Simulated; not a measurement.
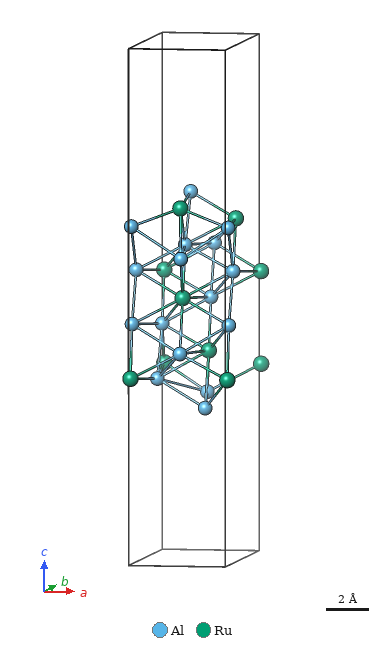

Crystal structure, ball-and-stick style, seen slightly off an axis. The box is the simulation cell; atoms on or close to its faces, edges and corners are drawn wherever they repeat.

What structure is drawn here?

The compound is Al$_{2}$Ru. The cell holds 18 atoms (12 Al, 6 Ru), Z = 6.

The cell started as a structure listed in the Materials Project, from which, or from its relaxed cell, a slab was cut. The atoms were relaxed in a fixed cell with DFT PBE, scalar-relativistic, plane waves, PAW.

Timing: the PBE relaxation behind this took 21 min of wall time on 2 threads of Intel Xeon at 2.5 GHz (Skylake/Cascade Lake). Shared host; development build.
